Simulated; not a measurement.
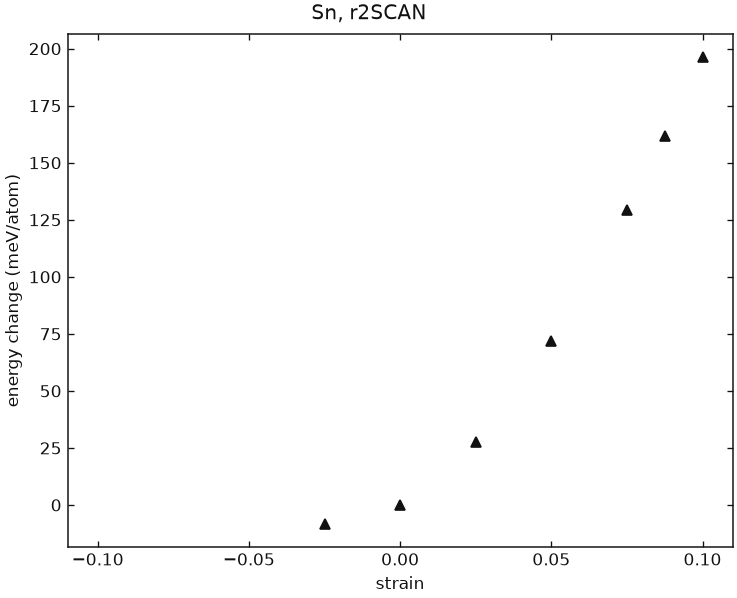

The plot gives the computed energy change against strain for Sn, space group Immm (No. 71).

Structure:
```
CELL_PARAMETERS angstrom
-1.72654 1.77555 2.33834
1.72654 -1.77555 2.33834
1.72654 1.77555 -2.33834
ATOMIC_POSITIONS crystal
Sn 0.00000 0.00000 0.00000
```

Calculation: homogeneous strain of a crystal along one Voigt pattern with engineering shear, fractional coordinates fixed, by plane-wave density functional theory with PAW datasets, free energies less that of the undisturbed cell; scalar-relativistic. Level: r2SCAN, no spin polarisation.

```tsv
setting	value
wave cutoff	500 eV
k mesh	20×20×20
occupations	Gaussian
smearing width	0.15 eV
k shift	(0, 0, 0) (mesh steps)
start	as given
strain pattern	(1, 1, 0, 0, 0, 0) (xx yy zz yz xz xy with engineering shear)
```

The points at strain −0.1000, −0.0750 and −0.0500 are left out of the plot. What values does the calculation give there?

```tsv
strain	energy change (meV/atom)
-0.1000	124
-0.0750	47
-0.0500	6
```

Caveats: reference crystal is not relaxed.

Timing: 10 of the runs behind this (r2SCAN single point) took 25 to 82 s of wall time each (median 35 s), on one thread of Intel Xeon at 2.5 GHz (Skylake/Cascade Lake) or Intel Xeon at 2.7 GHz. The hosts were shared, so the times are rough. The program was a development build.
